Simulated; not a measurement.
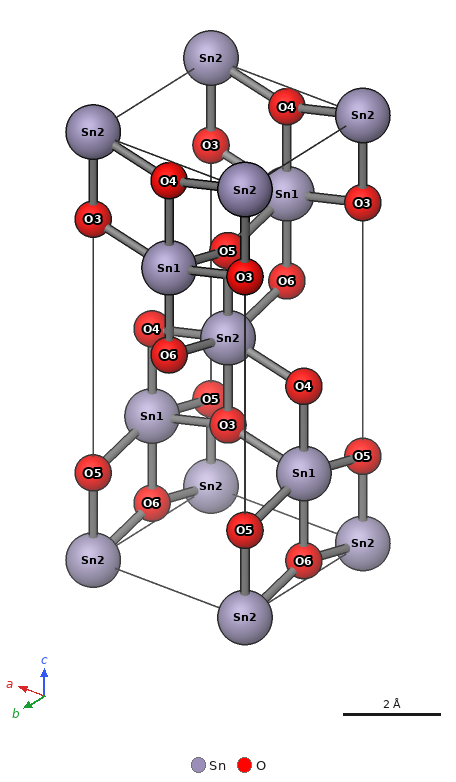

Fig. 1: The structure as given in the input (ball-and-stick view of the cell 2 times as large as that of the calculation, set on its symmetry axes, seen at an oblique angle; atoms are numbered from 1 in the order of the input). Near neighbours in the crystal (not all of them lie inside the picture): Sn has 6 O at 2.05 to 2.08 Å; O has 3 Sn at 2.05 to 2.08 Å.

# Two runs on SnO₂

System: SnO₂ (I4₁/amd, 6 atoms in the cell).
Method of run A: DFT, PBE, plane waves, PAW, no spin polarisation.

The structure derives from a Materials Project entry. The geometry comes from this level: r2SCAN. Text and figures count atoms from 1; the logs count them from 0 in places.

**Input file, run A**
```yaml
crystal:
  lattice:
    - [-1.9996377243, 1.9996377243, 5.1012500209]
    - [1.9996377243, -1.9996377243, 5.1012500209]
    - [1.9996377243, 1.9996377243, -5.1012500209]
  atoms:
    - { symbol: Sn, position: [0.75, 0.25, 0.5] }
    - { symbol: Sn, position: [0.0, 0.0, 0.0] }
    - { symbol: O, position: [0.7963395984, 0.7963395984, 0.0] }
    - { symbol: O, position: [0.9536604016, 0.4536604016, 0.5] }
    - { symbol: O, position: [0.2036604016, 0.2036604016, 0.0] }
    - { symbol: O, position: [0.5463395984, 0.0463395984, 0.5] }
kpoints:
  mp_grid: { grid: [6, 6, 6] }
hamiltonian:
  xc: pbe
scf:
  occupations: { method: methfessel_paxton, width: 0.001 }
  n_extra_bands: 5
output:
  forces: true
  stress: true
  eigenvalues: true
```

Launched with:
```bash
dft run input.yaml --threads 4 --pin off --max-ram 4608MiB --backend cpu --events-out ev --progress --plain --runs-dir out
```

Hardware: 4 threads of Intel Xeon @ 2.50GHz (Skylake/Cascade Lake), 189 GiB of memory available, shared host.

**Output, shortened to warnings, some set-up lines, iterations and results (run A)**
```
Basis set: ecut = 420 eV, 1605 PW (Γ), FFT grids on a1+a3, a2+a3, a3, exchange–correlation on 54×54×80 points (8 copies of the dense FFT grid, shifted against one another)
Symmetry: 16 space group operations
k-points: 30 of 216
Initial density: superposition of atomic densities (neutral atoms: chi_scale 0, normalization atom), corrected by the library's trained network
[...]
SCF iter   1: F=—  HF=-14317.559113 eV  |F-HF|=—  |Δ(HF+E_count)|=         —  Δρ=2.10e-3  dr2=1.65e-3  ethr=1.77e-3  ⟨swp⟩=6.7  Hψ=4135  notcnv=0
SCF iter   2: F=—  HF=-14317.560847 eV  |F-HF|=—  |Δ(HF+E_count)|=   1.73e-3  S|Δr|=    0.00e0  Δρ=9.56e-4  dr2=2.77e-4  ethr=3.16e-6  ⟨swp⟩=2.8  Hψ=2183  notcnv=0  defer=30
SCF iter   3: F=—  HF=-14317.561270 eV  |F-HF|=—  |Δ(HF+E_count)|=   4.23e-4  S|Δr|=    0.00e0  Δρ=3.19e-4  dr2=4.13e-5  ethr=5.33e-7  ⟨swp⟩=2.9  Hψ=1381  notcnv=0  defer=30
SCF iter   4: F=—  HF=-14317.561283 eV  |F-HF|=—  |Δ(HF+E_count)|=   1.30e-5  S|Δr|=    0.00e0  Δρ=4.95e-5  dr2=1.19e-6  ethr=7.95e-8  ⟨swp⟩=3.0  Hψ=1561  notcnv=0  defer=30
SCF iter   5: F=—  HF=-14317.561286 eV  |F-HF|=—  |Δ(HF+E_count)|=   2.46e-6  S|Δr|=    0.00e0  Δρ=1.59e-5  dr2=1.80e-7  ethr=2.29e-9  ⟨swp⟩=2.0  Hψ=1800  notcnv=0  defer=30
SCF iter   6: F=-14317.561286 eV  HF=-14317.561286 eV  |F-HF|=1.64e-8  |Δ(HF+E_count)|=   4.89e-8  S|Δr|=    0.00e0  Δρ=4.00e-6  dr2=1.39e-8  ethr=1.92e-10  ⟨swp⟩=9.1  …
SCF 1 converged in 6 iterations: F = -14317.561286 eV  dr2 = 1.39e-8
SCF converged after 6 iterations
Stability not checked: this state was not tested for a lower state beside it, because cold or Methfessel-Paxton smearing, or corrected tetrahedra, fill the levels in a way that the test cannot read (fill_not_monotonic; see scf.lower_state_search)
Free energy (F): -14317.561286 eV
Harris-Foulkes:  -14317.561286 eV  (|F-HF|=1.64e-8)
Internal energy: -14317.561286 eV  (E = F + TS)
E sigma→0 (E₀):  -14317.561286 eV
Fermi energy:    7.918407 eV
Step filling:    the computed levels leave a gap of 1.7176 eV = 1717.6 smearing widths at the electron count; against every level under it full and every level over it empty, smearing changes F+E_penalty+E_count by +0.00e0 meV and its σ→0 estimate by +0.00e0 meV
--- Per-component energies (eV) ---
  E_band       = -217.315890
  E_kinetic    = 1082.737340
  E_local      = -3556.217264  (includes V_loc(G=0)·N_el)
  E_nonlocal   = 134.575577
  E_hartree    = 1787.784451
  E_xc         = -1054.183268
  E_vxc        = -562.916899  (∫ρ·V_xc dr)
  E_paw        = -8929.730379  (= ΣΔE_a)
  E_vpaw       = -891.079696  (= ΣTr[D̂ρ^β])
  E_aug_tail   = 0.009866  (compensation charges beyond the density's cutoff)
  E_ewald      = -3782.537609
  E_smearing   = -0.000000  (= −TS)
  E_closure    = 0.000000  (closes the sum)
  Σ components = -14317.561286   (vs F -14317.561286, Δ=0.00e0)
--- Forces (eV/Å), atoms counted from 1 ---
  atom   1  Sn     0.00000000     0.00000000     0.00000000
  atom   2  Sn     0.00000000     0.00000000     0.00000000
  atom   3  O      0.00000000    -0.00000000    -0.09262088
  atom   4  O      0.00000000     0.00000000     0.09262088
  atom   5  O      0.00000000     0.00000000     0.09262088
  atom   6  O     -0.00000000    -0.00000000    -0.09262088
  max |Σ_I F_I| component: 9.71e-17 eV/Å
--- Stress (GPa, compression-positive) ---
        6.656202       0.000000       0.000000
        0.000000       6.656202      -0.000000
        0.000000      -0.000000       6.987739
  P = ⅓ Tr σ = 6.7667 GPa (67.667 kbar)
```

For run B the input was changed thus:
```diff
-  occupations: { method: methfessel_paxton, width: 0.001 }
+  occupations: { method: fermi_dirac, width: 0.2 }
```

Predict how the results change.

The energy of run B (smearing taken to zero) is 0.21 meV per atom higher, which measures how much it depends on this numerical setting. The number of SCF iterations is the same.

**Output, shortened to warnings, some set-up lines, iterations and results (run B)**
```
Basis set: ecut = 420 eV, 1605 PW (Γ), FFT grids on a1+a3, a2+a3, a3, exchange–correlation on 54×54×80 points (8 copies of the dense FFT grid, shifted against one another)
Symmetry: 16 space group operations
k-points: 30 of 216
Initial density: superposition of atomic densities (neutral atoms: chi_scale 0, normalization atom), corrected by the library's trained network
[...]
SCF iter   1: F=—  HF=-14317.558969 eV  |F-HF|=—  |Δ(HF+E_count)|=         —  Δρ=2.06e-3  dr2=1.56e-3  ethr=1.77e-3  ⟨swp⟩=5.7  Hψ=3989  notcnv=0
SCF iter   2: F=—  HF=-14317.561453 eV  |F-HF|=—  |Δ(HF+E_count)|=   2.48e-3  Δρ=9.44e-4  dr2=2.69e-4  ethr=3.00e-6  ⟨swp⟩=2.0  Hψ=1952  notcnv=0
SCF iter   3: F=—  HF=-14317.561884 eV  |F-HF|=—  |Δ(HF+E_count)|=   4.31e-4  Δρ=2.92e-4  dr2=3.47e-5  ethr=5.17e-7  ⟨swp⟩=2.3  Hψ=1366  notcnv=0
SCF iter   4: F=—  HF=-14317.561893 eV  |F-HF|=—  |Δ(HF+E_count)|=   9.23e-6  Δρ=4.83e-5  dr2=1.21e-6  ethr=6.68e-8  ⟨swp⟩=2.1  Hψ=1411  notcnv=0
SCF iter   5: F=—  HF=-14317.561895 eV  |F-HF|=—  |Δ(HF+E_count)|=   2.35e-6  Δρ=1.86e-5  dr2=2.29e-7  ethr=2.33e-9  ⟨swp⟩=2.0  Hψ=1711  notcnv=0
SCF iter   6: F=-14317.561895 eV  HF=-14317.561895 eV  |F-HF|=1.68e-8  |Δ(HF+E_count)|=   1.33e-8  Δρ=3.75e-6  dr2=1.17e-8  ethr=1.92e-10  ⟨swp⟩=6.7  Hψ=4130  notcnv=0
SCF 1 converged in 6 iterations: F = -14317.561895 eV  dr2 = 1.17e-8
SCF converged after 6 iterations
Free energy (F): -14317.561895 eV
Harris-Foulkes:  -14317.561895 eV  (|F-HF|=1.68e-8)
Internal energy: -14317.558204 eV  (E = F + TS)
E sigma→0 (E₀):  -14317.560049 eV
Entropy (-TS):   -0.003691 eV (-0.615 meV/atom)
Fermi energy:    8.405082 eV
--- Per-component energies (eV) ---
  E_band       = -217.309079
  E_kinetic    = 1082.743531
  E_local      = -3556.223309  (includes V_loc(G=0)·N_el)
  E_nonlocal   = 134.573034
  E_hartree    = 1787.782237
  E_xc         = -1054.192445
  E_vxc        = -562.927302  (∫ρ·V_xc dr)
  E_paw        = -8929.713509  (= ΣΔE_a)
  E_vpaw       = -891.054317  (= ΣTr[D̂ρ^β])
  E_aug_tail   = 0.009866  (compensation charges beyond the density's cutoff)
  E_ewald      = -3782.537609
  E_smearing   = -0.003691  (= −TS)
  E_closure    = -0.000000  (closes the sum)
  Σ components = -14317.561895   (vs F -14317.561895, Δ=0.00e0)
--- Forces (eV/Å), atoms counted from 1 ---
  atom   1  Sn    -0.00000000     0.00000000     0.00000000
  atom   2  Sn     0.00000000     0.00000000     0.00000000
  atom   3  O      0.00000000     0.00000000    -0.09394498
  atom   4  O      0.00000000     0.00000000     0.09394498
  atom   5  O      0.00000000     0.00000000     0.09394498
  atom   6  O      0.00000000     0.00000000    -0.09394498
  max |Σ_I F_I| component: 2.78e-17 eV/Å
--- Stress (GPa, compression-positive) ---
        6.681367      -0.000000      -0.000000
       -0.000000       6.681367       0.000000
        0.000000      -0.000000       7.029735
  P = ⅓ Tr σ = 6.7975 GPa (67.975 kbar)
```

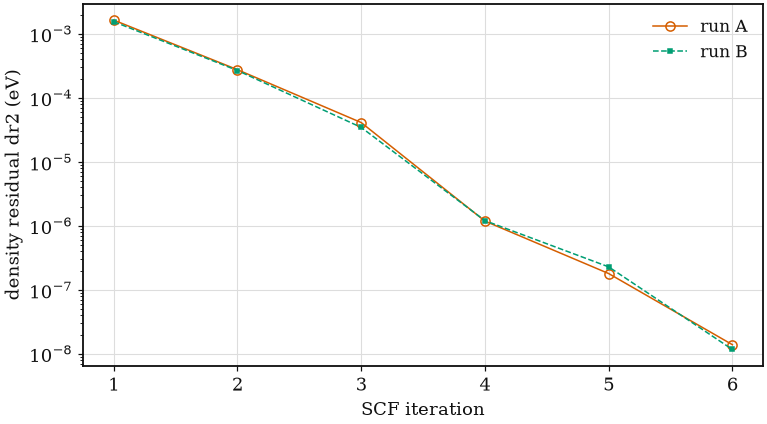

Fig. 2: Convergence of the two runs: density residual dr2 against the SCF iteration. Run A takes 6 iterations in all, and run B takes 6.

**The two runs side by side**

| quantity | run A | run B |
| --- | --- | --- |
| outcome | converged | converged |
| free energy per atom (eV) | −2386.2602 | −2386.2603 |
| energy per atom, smearing taken to zero (eV) | −2386.2602 | −2386.2600 |
| gap on the mesh (eV) | 1.72 | 1.72 |
| pressure (GPa) | 6.77 | 6.80 |
| largest force (eV/Å) | 0.093 | 0.094 |
| SCF iterations | 6 | 6 |
| irreducible k-points | 30 | 30 |
| plane waves at Γ | 1605 | 1605 |
| wall time (shared host) | 3.2 s | 3.5 s |

For both runs: The cell is under a pressure of 6.8 GPa at this level, so it is not at its volume of zero pressure.
